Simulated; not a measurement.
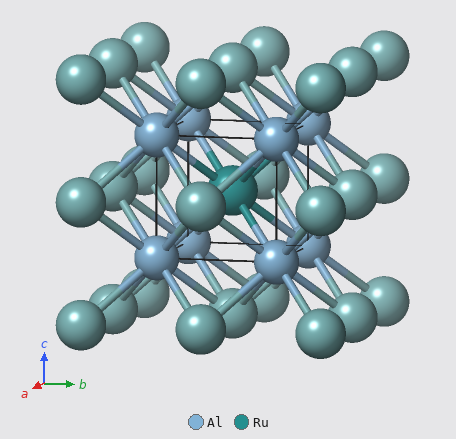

A ball-and-stick rendering, viewed slightly off an axis. The frame is the conventional unit cell; atoms at its boundary are shown with their periodic copies. Bonds that leave the box are completed with the atoms at their other ends, in fainter colours. Cell: a = 2.943 Å, b = 2.943 Å, c = 2.943 Å, α = 90.00°, β = 90.00°, γ = 90.00°.

State composition, symmetry and coordination.

Its composition is AlRu. The structure has Pm-3m (No. 221) symmetry and a primitive cubic lattice. The prototype is caesium chloride (CsCl, B2) type. The cell has 2 atoms, namely 1 Al, 1 Ru. About every Al there are eight Ru in a cubic arrangement at about 2.5 Å. Ru is linked to eight Al in a cubic arrangement at about 2.5 Å. Not all metal-metal contacts are counted. The bonds build a three-dimensional framework.

The structure comes from a structure as deposited in the Crystallography Open Database. The cell was then strained or its atoms displaced on purpose. The program was used for an electronic-structure calculation on it.

At this level of theory the cell isn't at rest (compressed, at 14 GPa), so its distances can differ from those at equilibrium, the more so the softer the solid.

The PBE single point behind this (2 atoms in its input) took 1.3 s of wall time on one thread of Intel Xeon 6975P-C (Granite Rapids). Command: `dft run input.yaml --threads 1 --pin off --max-ram 2560MiB --backend cpu --events-out ev --progress --plain --runs-dir out`. The host was shared, so the time is rough. The program was a development build.
